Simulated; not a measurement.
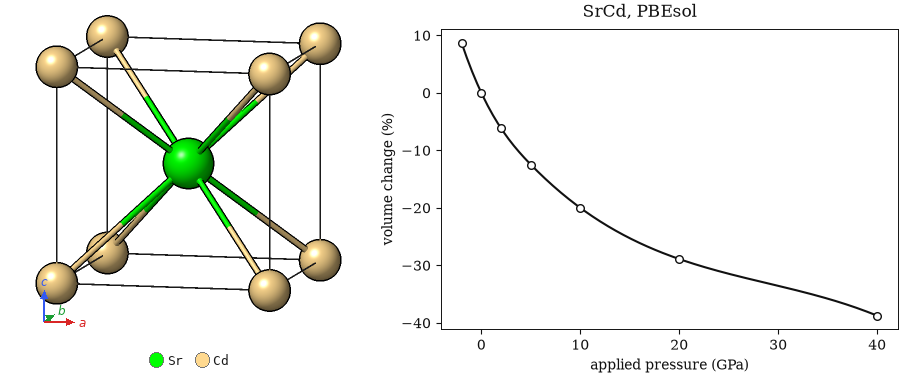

Plotted: volume change against applied pressure for SrCd, space group Pm-3m (No. 221). The conventional cell is drawn beside the plot.

Cell as given: a = 3.980 Å, b = 3.980 Å, c = 3.980 Å, α = 90.00°, β = 90.00°, γ = 90.00°; 2 atoms.

Calculation: volume, enthalpy and cell of a crystal along a series of hydrostatic pressures at zero temperature, keeping its symmetry; changes are against the given cell; the k mesh follows the cell and the gap; plane waves with PAW datasets, Γ-centred k mesh. Level: PBEsol, no spin polarisation.

- wave cutoff: 420 eV
- occupations: Gaussian
- k mesh at zero pressure: 10×10×10
- smearing width at zero pressure: 0.1 eV

How does the volume change vary with applied pressure?

Answer. It falls from 8.71 % at applied pressure −2 GPa to −38.75 % at 40 GPa.

Is there a gap?

Answer. No, the levels on the k mesh show a metal at every point.

Time and hardware: 7 timed runs behind this (inputs of 2 atoms) took 18 to 39 s of wall time each (median 30 s), on one thread of Arm Neoverse V1 (where recorded). Of these: PBEsol cell relaxation, 18 s. Some hosts were shared, and the program was a development build.
